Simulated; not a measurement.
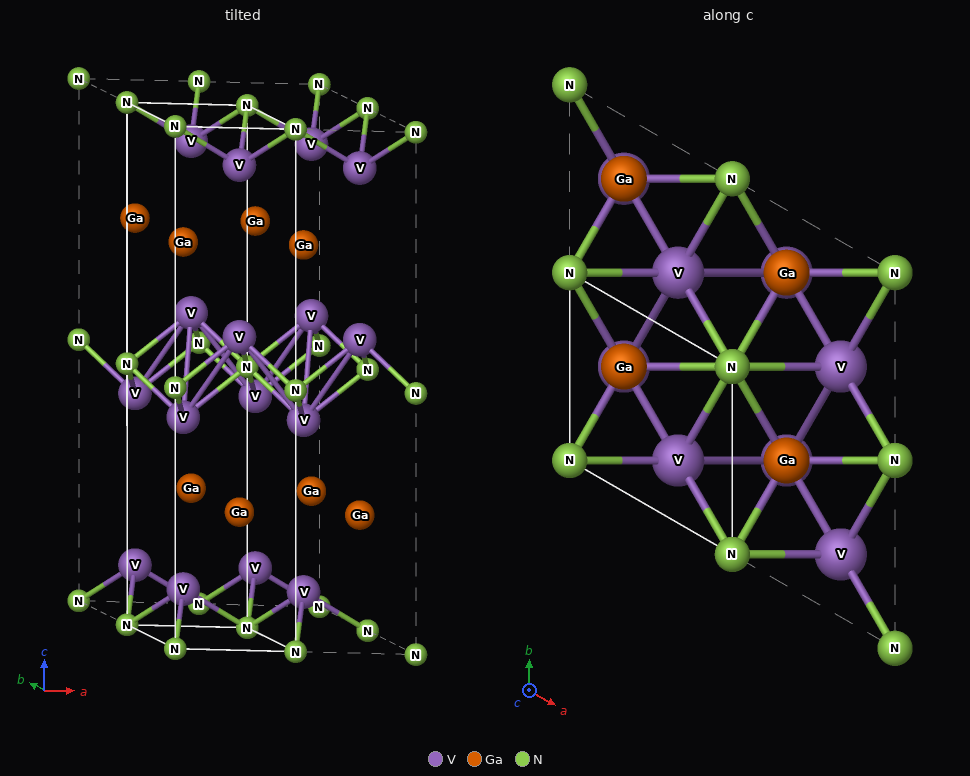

Shown here is a ball-and-stick view of the crystal, taken slightly off an axis and along the c axis. The solid frame is a single conventional unit cell within a 2×2×1 block. Cell: a = 2.908 Å, b = 2.908 Å, c = 12.848 Å, α = 90.00°, β = 90.00°, γ = 120.00°.

Notes on the structure:

- The formula is V2GaN.
- It is primitive hexagonal, space group P6_3/mmc (No. 194).
- The cell has 8 atoms, namely 4 V, 2 Ga, 2 N.

The cell started as a structure listed in the Materials Project. Earlier steps of the study may have refined or changed the cell and positions. It was the input of a calculation with the program.

Timing: the PBE single point behind this (8 atoms in its input) took 20 s of wall time on one thread of Arm Neoverse V2, with a peak memory of 0.44 GiB. The host was shared, and the program was a development build.
